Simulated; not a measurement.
# LiRhO2: what the fields show

```
Li Rh O
1.0
     3.03991    0.00000    0.00000
    -1.51995    2.63264    0.00000
     0.00000    0.00000   13.92147
Li Rh O
3 3 6
Direct
  0.33333 0.66667 0.16667
  0.00000 0.00000 0.50000
  0.66667 0.33333 0.83333
  0.00000 0.00000 0.00000
  0.66667 0.33333 0.33333
  0.33333 0.66667 0.66667
  0.66667 0.33333 0.07725
  0.33333 0.66667 0.41058
  0.00000 0.00000 0.74391
  0.00000 0.00000 0.25609
  0.66667 0.33333 0.58942
  0.33333 0.66667 0.92275
```

Space group R-3m; a cell that goes back to a database of computed crystals (as listed there, or changed since), not necessarily the ambient phase; started from the database structure prototype, which need not be the ambient phase; changed on purpose from its base cell (uniaxial z strain -1.2%); computed without spin polarisation.

Computed with an electronic-structure code, DFT, r2SCAN, plane waves, PAW.

Core electrons are frozen (PAW), and the valence fields are smoothed inside the atomic spheres.

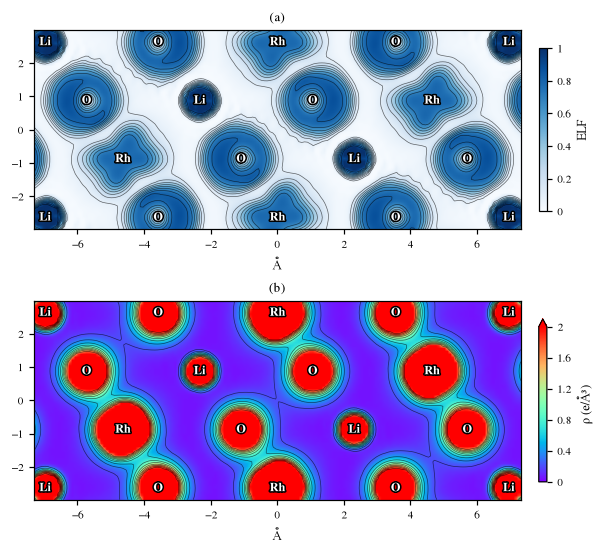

Figure 1. (a) ELF; (b) valence charge density (pseudo) on the (110) plane of the conventional cell.

Read the bonding off the picture.

The plane passes through Li, Rh and O nuclei.
Rh–O (2.06 Å): ρ at the midpoint is about 0.66 e/Å³; the ELF peaks at about 0.85 in the valence shell of O, 0.6 Å from its nucleus, and is about 0.15 at the midpoint.
Li–O (2.15 Å): the density is about 0.22 e/Å³ at the midpoint; the ELF peaks at about 0.85 in the valence shell of O, 0.6 Å from its nucleus, and falls to about 0 next to Li; an ionic contact with no shared pair.
Between the atoms the lowest density in this plane is 0.05 e/Å³.
The features right at Li and Rh lie inside the PAW spheres, where the map follows smoothed inner orbitals and isn't to be read closely.

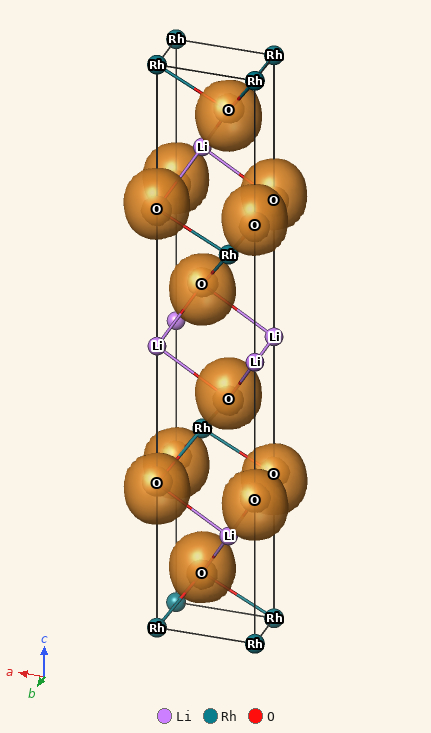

Figure 2. Isosurface of the electron localisation function at 0.7 (orange), seen at an oblique angle. Core shells and regions of very low density are left out. Sticks mark near contacts.

Describe the localisation domains.

The ELF exceeds this value in six regions wrapped around O (the valence shell of each), counted in one cell of 12 atoms. Regions shared between cells count once.

Metal or insulator at this level of theory?

It is gapped, with a Kohn–Sham gap of 1.9 eV at the computed k-points (the band edges may lie off the mesh, which would make the gap smaller).

Cost: the r2SCAN single point behind this (4 atoms in its input) took 9.4 s on 4 threads of Arm Neoverse N1, with a peak memory of 0.56 GiB. Launch command: `dft run input.yaml --threads 4 --pin off --max-ram 3686MiB --backend cpu --events-out ev --progress --plain --runs-dir out`. The host was shared, so the time is rough. The program was a development build.
